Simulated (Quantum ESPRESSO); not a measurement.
# Single-point calculation, with input and output: EuO

EuO (Fm-3m, 2 atoms in the cell), computed with Kohn-Sham DFT of a periodic cell, PBEsol, JTH 2.0 LDA, spin-polarised (Quantum ESPRESSO 7.5).

The structure derives from an entry of the Crystallography Open Database.

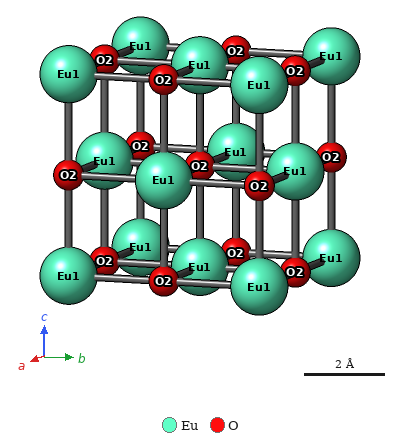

Fig. 1: The input geometry (ball-and-stick view of the cell 4 times as large as that of the calculation, set on its symmetry axes, seen slightly off an axis; atoms are numbered from 1 in the order of the input).

## Input file
```
&CONTROL
  calculation = 'scf'
  prefix = 'pwscf'
  outdir = './tmp'
  pseudo_dir = './pseudo'
  tprnfor = .true.
  tstress = .true.
  disk_io = 'nowf'
/
&SYSTEM
  ibrav = 0
  nat = 2
  ntyp = 2
  ecutwfc = 50
  ecutrho = 300
  nbnd = 21
  input_dft = 'pbesol'
  occupations = 'smearing'
  smearing = 'gaussian'
  degauss = 0.00999582
  nspin = 2
  starting_magnetization(1) = 0.4118
  starting_magnetization(2) = 0
/
&ELECTRONS
  conv_thr = 4d-10
  electron_maxstep = 120
  mixing_beta = 0.3
/
ATOMIC_SPECIES
Eu   151.9640 Eu.LDA_PW-JTH.UPF
O     15.9990 O.LDA_PW-JTH.UPF
CELL_PARAMETERS angstrom
   0.0000000000    2.5719500000    2.5719500000
   2.5719500000    0.0000000000    2.5719500000
   2.5719500000    2.5719500000    0.0000000000
ATOMIC_POSITIONS crystal
Eu     0.0000000000    0.0000000000    0.0000000000
O      0.5000000000    0.5000000000    0.5000000000
K_POINTS automatic
3 3 3 0 0 0
```

Hardware: 1 thread of Arm Neoverse V1, 24 GiB of memory available, shared host.

Launched with:
```bash
OMP_NUM_THREADS=1 pw.x -in pw.in > pw.out
```

## Output
```
This program is part of the open-source Quantum ESPRESSO suite
     for quantum simulation of materials; please cite
         "P. Giannozzi et al., J. Phys.:Condens. Matter 21 395502 (2009);
         "P. Giannozzi et al., J. Phys.:Condens. Matter 29 465901 (2017);
         "P. Giannozzi et al., J. Chem. Phys. 152 154105 (2020);
          URL
     in publications or presentations arising from this work. More details at

     file Eu.LDA_PW-JTH.UPF: wavefunction(s)  5S 6S 5P 0P 5D 0D 4F 0F renormalized
     file O.LDA_PW-JTH.UPF: wavefunction(s)  0S 2P 0P renormalized

     IMPORTANT: XC functional enforced from input :
     Exchange-correlation= PBESOL
                           (   1   4  10   8   0   0   0)
     Any further DFT definition will be discarded
     Please, verify this is what you really want

     Message from routine setup:
     using ibrav=0 with symmetry is DISCOURAGED, use correct ibrav instead

     G-vector sticks info
     --------------------
     sticks:   dense  smooth     PW     G-vecs:    dense   smooth      PW
     Sum         967     649    199                20107    10969    1807

     Using Slab Decomposition

     bravais-lattice index     =            0
     lattice parameter (alat)  =       6.8735  a.u.
     unit-cell volume          =     229.6224 (a.u.)^3
     number of atoms/cell      =            2
     number of atomic types    =            2
     number of electrons       =        23.00
     number of Kohn-Sham states=           21
     kinetic-energy cutoff     =      50.0000  Ry
     charge density cutoff     =     300.0000  Ry
     scf convergence threshold =      4.0E-10
     mixing beta               =       0.3000
     number of iterations used =            8  plain     mixing
     Exchange-correlation= PBESOL
                           (   1   4  10   8   0   0   0)

     celldm(1)=   6.873475  celldm(2)=   0.000000  celldm(3)=   0.000000
     celldm(4)=   0.000000  celldm(5)=   0.000000  celldm(6)=   0.000000

     crystal axes: (cart. coord. in units of alat)
               a(1) = (   0.000000   0.707107   0.707107 )
               a(2) = (   0.707107   0.000000   0.707107 )
               a(3) = (   0.707107   0.707107   0.000000 )

     reciprocal axes: (cart. coord. in units 2 pi/alat)
               b(1) = ( -0.707107  0.707107  0.707107 )
               b(2) = (  0.707107 -0.707107  0.707107 )
               b(3) = (  0.707107  0.707107 -0.707107 )

     PseudoPot. # 1 for Eu read from file:
     Eu.LDA_PW-JTH.UPF
     Pseudo is Projector augmented-wave + core cor, Zval = 17.0
     Generated using ATOMPAW code
     Shape of augmentation charge: SINC**2
     Using radial grid of 1109 points,  8 beta functions with:
                l(1) =   0
                l(2) =   0
                l(3) =   1
                l(4) =   1
                l(5) =   2
                l(6) =   2
                l(7) =   3
                l(8) =   3
     Q(r) pseudized with 0 coefficients

     PseudoPot. # 2 for O  read from file:
     O.LDA_PW-JTH.UPF
     Pseudo is Projector augmented-wave + core cor, Zval =  6.0
     Generated using ATOMPAW code
     Shape of augmentation charge: SINC**2
     Using radial grid of  943 points,  4 beta functions with:
                l(1) =   0
                l(2) =   0
                l(3) =   1
                l(4) =   1
     Q(r) pseudized with 0 coefficients

     atomic species   valence    mass     pseudopotential
     Eu               17.00   151.96400     Eu( 1.00)
     O                 6.00    15.99900     O ( 1.00)

     Starting magnetic structure
     atomic species   magnetization
     Eu              0.412
     O               0.000

     48 Sym. Ops., with inversion, found

   Cartesian axes

     site n.     atom                  positions (alat units)
         1        Eu     tau(   1) = (   0.0000000   0.0000000   0.0000000  )
         2        O      tau(   2) = (   0.7071068   0.7071068   0.7071068  )

     number of k points=     4  Gaussian smearing, width (Ry)=  0.0100
                       cart. coord. in units 2pi/alat
        k(    1) = (   0.0000000   0.0000000   0.0000000), wk =   0.0370370
        k(    2) = (   0.2357023   0.2357023  -0.2357023), wk =   0.2962963
        k(    3) = (   0.4714045   0.0000000  -0.0000000), wk =   0.2222222
        k(    4) = (  -0.0000000  -0.4714045   0.4714045), wk =   0.4444444

     Dense  grid:    20107 G-vectors     FFT dimensions: (  40,  40,  40)

     Smooth grid:    10969 G-vectors     FFT dimensions: (  32,  32,  32)

     Generating pointlists ...
     new r_m :   0.2917 (alat units)  2.0049 (a.u.) for type    1
     new r_m :   0.2917 (alat units)  2.0049 (a.u.) for type    2

     Initial potential from superposition of free atoms

     starting charge      22.9961, renormalised to      23.0000
     Starting wfcs are   40 randomized atomic wfcs

     Self-consistent Calculation

     iteration #  1     ecut=    50.00 Ry     beta= 0.30
     Davidson diagonalization with overlap
     ethr =  1.00E-02,  avg # of iterations =  1.9

     total energy              =    -676.18873034 Ry
     estimated scf accuracy    <       0.49762290 Ry

     total magnetization       =     7.00 Bohr mag/cell
     absolute magnetization    =     7.19 Bohr mag/cell

     iteration #  2     ecut=    50.00 Ry     beta= 0.30
     Davidson diagonalization with overlap
     ethr =  2.16E-03,  avg # of iterations =  2.0

     total energy              =    -676.34137911 Ry
     estimated scf accuracy    <       0.05333581 Ry

     total magnetization       =     7.00 Bohr mag/cell
     absolute magnetization    =     7.25 Bohr mag/cell

     iteration #  3     ecut=    50.00 Ry     beta= 0.30
     Davidson diagonalization with overlap
     ethr =  2.32E-04,  avg # of iterations =  1.5

     total energy              =    -676.37563071 Ry
     estimated scf accuracy    <       0.02116394 Ry

     total magnetization       =     7.00 Bohr mag/cell
     absolute magnetization    =     7.25 Bohr mag/cell

     iteration #  4     ecut=    50.00 Ry     beta= 0.30
     Davidson diagonalization with overlap
     ethr =  9.20E-05,  avg # of iterations =  2.0

     total energy              =    -676.38318201 Ry
     estimated scf accuracy    <       0.00286856 Ry

     total magnetization       =     7.00 Bohr mag/cell
     absolute magnetization    =     7.23 Bohr mag/cell

     iteration #  5     ecut=    50.00 Ry     beta= 0.30
     Davidson diagonalization with overlap
     ethr =  1.25E-05,  avg # of iterations =  2.5

     total energy              =    -676.38419476 Ry
     estimated scf accuracy    <       0.00116353 Ry

     total magnetization       =     7.00 Bohr mag/cell
     absolute magnetization    =     7.23 Bohr mag/cell

     iteration #  6     ecut=    50.00 Ry     beta= 0.30
     Davidson diagonalization with overlap
     ethr =  5.06E-06,  avg # of iterations =  2.0

     total energy              =    -676.38442531 Ry
     estimated scf accuracy    <       0.00335664 Ry

     total magnetization       =     7.00 Bohr mag/cell
     absolute magnetization    =     7.23 Bohr mag/cell

     iteration #  7     ecut=    50.00 Ry     beta= 0.30
     Davidson diagonalization with overlap
     ethr =  5.06E-06,  avg # of iterations =  2.0

     total energy              =    -676.38459643 Ry
     estimated scf accuracy    <       0.00001044 Ry

     total magnetization       =     7.00 Bohr mag/cell
     absolute magnetization    =     7.22 Bohr mag/cell

     iteration #  8     ecut=    50.00 Ry     beta= 0.30
     Davidson diagonalization with overlap
     ethr =  4.54E-08,  avg # of iterations =  3.6

     total energy              =    -676.38460259 Ry
     estimated scf accuracy    <       0.00000260 Ry

     total magnetization       =     7.00 Bohr mag/cell
     absolute magnetization    =     7.22 Bohr mag/cell

     iteration #  9     ecut=    50.00 Ry     beta= 0.30
     Davidson diagonalization with overlap
     ethr =  1.13E-08,  avg # of iterations =  2.2

     total energy              =    -676.38460339 Ry
     estimated scf accuracy    <       0.00000217 Ry

     total magnetization       =     7.00 Bohr mag/cell
     absolute magnetization    =     7.22 Bohr mag/cell

     iteration # 10     ecut=    50.00 Ry     beta= 0.30
     Davidson diagonalization with overlap
     ethr =  9.45E-09,  avg # of iterations =  1.0

     total energy              =    -676.38460344 Ry
     estimated scf accuracy    <       0.00000022 Ry

     total magnetization       =     7.00 Bohr mag/cell
     absolute magnetization    =     7.22 Bohr mag/cell

     iteration # 11     ecut=    50.00 Ry     beta= 0.30
     Davidson diagonalization with overlap
     ethr =  9.57E-10,  avg # of iterations =  2.4

     total energy              =    -676.38460346 Ry
     estimated scf accuracy    <       0.00000003 Ry

     total magnetization       =     7.00 Bohr mag/cell
     absolute magnetization    =     7.22 Bohr mag/cell

     iteration # 12     ecut=    50.00 Ry     beta= 0.30
     Davidson diagonalization with overlap
     ethr =  1.41E-10,  avg # of iterations =  2.6

     total energy              =    -676.38460347 Ry
     estimated scf accuracy    <       0.00000001 Ry

     total magnetization       =     7.00 Bohr mag/cell
     absolute magnetization    =     7.22 Bohr mag/cell

     iteration # 13     ecut=    50.00 Ry     beta= 0.30
     Davidson diagonalization with overlap
     ethr =  5.02E-11,  avg # of iterations =  1.6

     total energy              =    -676.38460347 Ry
     estimated scf accuracy    <          7.5E-10 Ry

     total magnetization       =     7.00 Bohr mag/cell
     absolute magnetization    =     7.22 Bohr mag/cell

     iteration # 14     ecut=    50.00 Ry     beta= 0.30
     Davidson diagonalization with overlap
     ethr =  3.25E-12,  avg # of iterations =  3.0

     Magnetic moment per site  (integrated on atomic sphere of radius R)
     atom   1 (R=0.292)  charge= 13.7393  magn=  6.5352
     atom   2 (R=0.292)  charge=  6.4582  magn= -0.0885

     End of self-consistent calculation

 ------ SPIN UP ------------

          k = 0.0000 0.0000 0.0000 (  1363 PWs)   bands (ev):

   -27.2095  -5.5689  -5.5689  -5.5689  -4.0916  10.6941  10.6941  10.6941
    13.8005  13.9461  14.2252  14.2252  14.2252  14.5434  14.5434  14.5434
    15.9674  15.9674  15.9674  18.1942  18.1942

          k = 0.2357 0.2357-0.2357 (  1362 PWs)   bands (ev):

   -27.1410  -6.9078  -5.6364  -5.6364  -2.9122   8.8158   9.8493   9.8493
    13.8269  14.0069  14.0069  14.2032  14.2248  14.2248  14.2318  16.4269
    17.6595  17.9464  17.9464  20.7439  20.7439

          k = 0.4714 0.0000-0.0000 (  1379 PWs)   bands (ev):

   -27.1194  -6.5092  -5.8275  -5.8275  -3.5911   9.6428  10.6332  10.6332
    13.3316  14.0478  14.0826  14.0826  14.0854  14.3338  14.4325  14.4325
    16.9032  19.5285  19.6507  19.6507  20.8878

          k =-0.0000-0.4714 0.4714 (  1382 PWs)   bands (ev):

   -27.0962  -6.6680  -6.2075  -5.7681  -3.2189   9.3480   9.9712  10.3387
    13.8857  13.9863  13.9956  14.0991  14.1328  14.1926  14.2404  15.9174
    17.4555  19.0025  19.4769  21.4367  23.0668

 ------ SPIN DOWN ----------

          k = 0.0000 0.0000 0.0000 (  1363 PWs)   bands (ev):

   -24.2314  -4.1761  -3.2473  -3.2473  -3.2473  10.7732  10.7732  10.7732
    15.1341  17.1828  17.1828  17.1828  18.0390  18.9755  18.9755  18.9755
    19.0014  19.0014  19.0014  19.3594  19.3594

          k = 0.2357 0.2357-0.2357 (  1362 PWs)   bands (ev):

   -24.1439  -5.6081  -3.3177  -3.3177  -2.0909   9.1404   9.9114   9.9114
    16.9172  18.2175  18.2605  18.2605  18.8074  18.8183  18.8183  18.9875
    19.4847  19.4847  19.5313  21.9507  21.9507

          k = 0.4714 0.0000-0.0000 (  1379 PWs)   bands (ev):

   -24.1169  -5.0207  -3.5616  -3.5616  -3.0022   9.8725  10.7431  10.7431
    14.7163  17.8018  18.6014  18.6014  18.6084  18.8061  18.8142  19.0065
    19.0065  20.8238  21.1483  21.1483  22.0148

          k =-0.0000-0.4714 0.4714 (  1382 PWs)   bands (ev):

   -24.0870  -5.3190  -4.0191  -3.4792  -2.4739   9.5924  10.0420  10.5774
    16.5436  17.6808  18.4165  18.5819  18.7328  18.8601  18.8984  18.9960
    19.5428  20.1113  21.1105  22.5728  24.3207

     the Fermi energy is    14.4735 ev

!    total energy              =    -676.38460347 Ry
     total all-electron energy =      -676.384603 Ry
     estimated scf accuracy    <          3.7E-10 Ry
     smearing contrib. (-TS)   =      -0.00183855 Ry
     internal energy E=F+TS    =    -676.38276491 Ry

     The total energy is F=E-TS. E is the sum of the following terms:
     one-electron contribution =     -67.01290328 Ry
     hartree contribution      =      46.86730543 Ry
     xc contribution           =     -27.10144873 Ry
     ewald contribution        =    -176.16117722 Ry
     one-center paw contrib.   =    -452.97454112 Ry

     total magnetization       =     7.00 Bohr mag/cell
     absolute magnetization    =     7.22 Bohr mag/cell

     convergence has been achieved in  14 iterations

     Forces acting on atoms (cartesian axes, Ry/au):

     atom    1 type  1   force =     0.00000000   -0.00000000    0.00000000
     atom    2 type  2   force =     0.00000000   -0.00000000    0.00000000

     Total force =     0.000000     Total SCF correction =     0.000000

     Computing stress (Cartesian axis) and pressure

          total   stress  (Ry/bohr**3)                   (kbar)     P=      -85.67
  -0.00058241  -0.00000000   0.00000000          -85.67       -0.00        0.00
  -0.00000000  -0.00058241   0.00000000           -0.00      -85.67        0.00
   0.00000000   0.00000000  -0.00058241            0.00        0.00      -85.67

=------------------------------------------------------------------------------=
   JOB DONE.
=------------------------------------------------------------------------------=
```

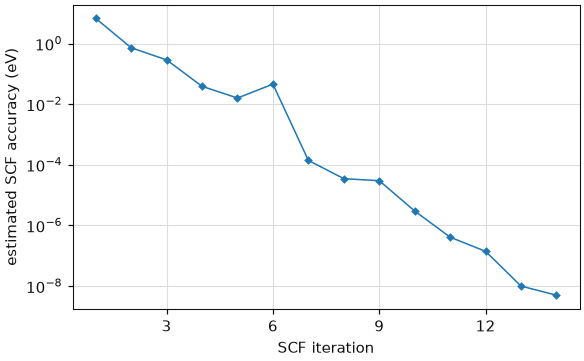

Fig. 2: Convergence of the self-consistent field: estimated SCF accuracy against the iteration. The field takes 14 iterations in all.

## Summary

| quantity | value |
| --- | --- |
| outcome | converged |
| space group (tolerance 0.01 Å) | Fm-3m (225) |
| electrons treated | 23 |
| free energy | −9202.6813 eV |
| Fermi energy | 14.473 eV |
| gap on the k-point mesh | none (metallic) |
| net moment of the cell | 7.00 μB |
| integrated absolute moment | 7.22 μB |
| pressure | −8.57 GPa |
| largest force (length of the vector) | under 0.001 eV/Å |
| wall time | 46 s |
| peak memory | 0.24 GiB |

## Notes

The settings depart from the standard set-up of this series, which can bear on the numbers. Also noted for this run: potentials made for another functional. Points of doubt noted for this run: coarse mesh; potentials made for another functional.
